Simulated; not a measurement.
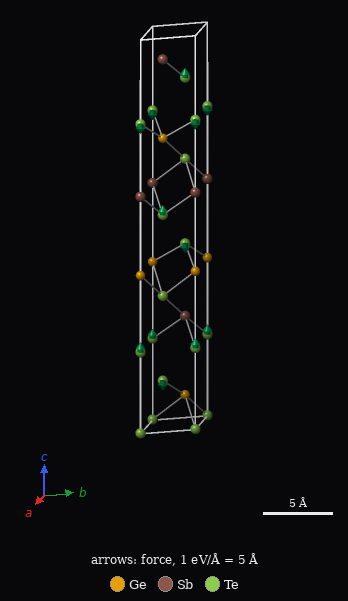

Starting geometry of a crystal of GeSbTe$_{3}$ (set up in R3m) with the computed forces as green arrows. A ball-and-stick model of the conventional cell (3 times the calculation's cell), seen slightly off an axis. Lengths and directions refer to the drawn axes.

All numbers below come from DFT PBE, scalar-relativistic, plane waves, PAW. Settings: plane-wave cutoff 420 eV; k-point mesh 12 × 12 × 12; occupations gaussian; smearing width 0.1 eV; no spin polarisation; cell and atoms relaxed; force threshold 0.005 eV/Å; at most 80 steps.

What follows when this structure is relaxed?

It isn't relaxed: the largest force vector, on Te atoms, is 0.15 eV/Å. The atoms end up moving mostly along the starting forces (cosine between the two patterns 0.88). A Te atom moves most relative to the cell: 0.16 Å along +c. By element the largest moves are Te 0.16 Å, Sb 0.07 Å, Ge 0.06 Å. The drawn cell changes as follows: a = b 4.207 → 4.155 Å (−1.2 %), c 29.614 → 31.202 Å (+5.4 %); the volume changes by +2.8 %. Among the contacts that change: Te–Te 3.555 → 3.872 Å, Ge–Te 2.859 → 2.833 Å, Ge–Te 3.140 → 3.161 Å, Sb–Te 3.037 → 3.017 Å. The space group stays R3m (No. 160). Over 5 accepted moves (6 points after the start) the energy falls by 7.3 meV per atom. The largest force component goes from 0.15 to 0.0037 eV/Å. The pressure goes from 0.17 to −0.01 GPa. At 1 point the geometry stayed and the basis and grid were re-selected for the new cell (energy shift of 0.1 meV per atom at most each time). Cost: 18 min on 1 thread of Intel(R) Xeon(R) Platinum 8259CL CPU @ 2.50GHz (Skylake/Cascade Lake), on a shared host, peak memory 1.3 GiB.
